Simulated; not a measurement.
Read the following structure.

```
Cu
1.0
     2.42960    0.00000    0.00000
     0.00000    7.91969    0.00000
     0.00000    0.00000    2.79147
Cu
4
Cartesian
  0.0000 6.8596 0.6979
  1.2148 5.0199 2.0936
  1.2148 2.8998 0.6979
  0.0000 1.0601 2.0936
```

What crystal do these data define?

The element is copper. It belongs to space group Cmcm (No. 63) and has a base-centred orthorhombic lattice. The cell holds four atoms. The neighbours of Cu are eight Cu at 2.43 to 2.61 Å. Some metal-metal contacts may not be counted. The bonds build a three-dimensional framework.

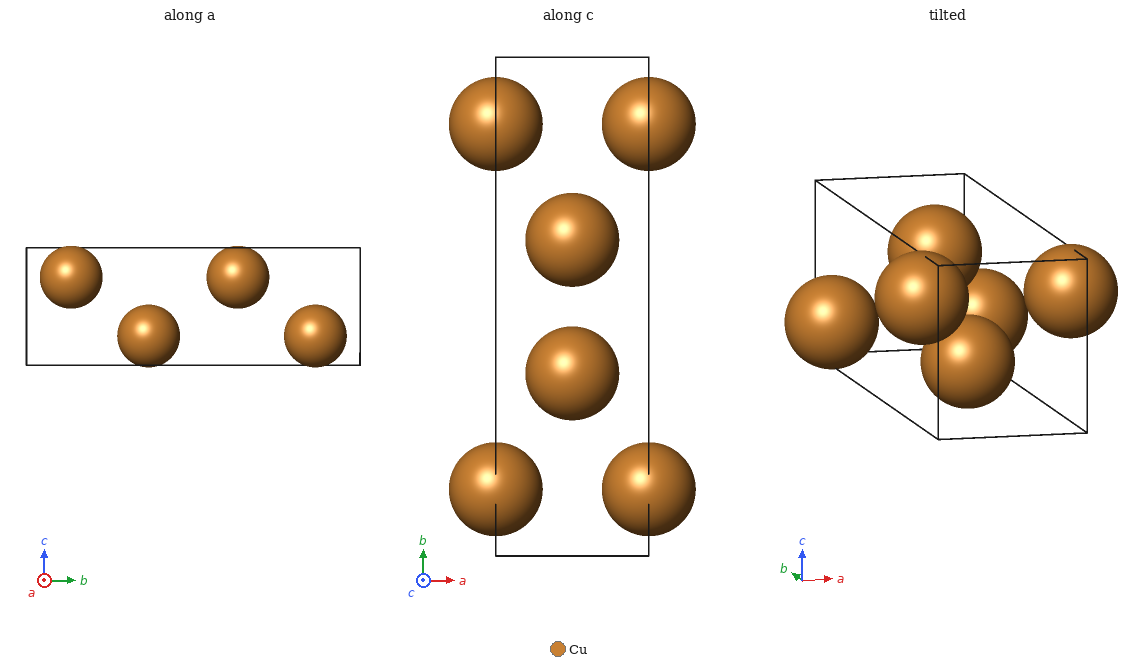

The figure gives a spheres-only picture of the atoms, viewed along the a axis, along the c axis and slightly off an axis. The conventional unit cell is drawn as a box. Colours: copper orange.

The model was built from a structure listed in the Materials Project. The cell was then strained or its atoms displaced on purpose. It went into a calculation with the program.

At this level of theory the cell isn't at rest (stretched, at -12 GPa), so its distances can differ from those at equilibrium, the more so the softer the solid.

The PBEsol single point behind this (2 atoms in its input) took 35 s of wall time on one thread of Intel Xeon 6975P-C (Granite Rapids), with a peak memory of 1.3 GiB. Command: `dft run input.yaml --threads 1 --pin off --max-ram 2560MiB --backend cpu --events-out ev --progress --plain --runs-dir out`. The host was shared with other jobs. The program was a development build.
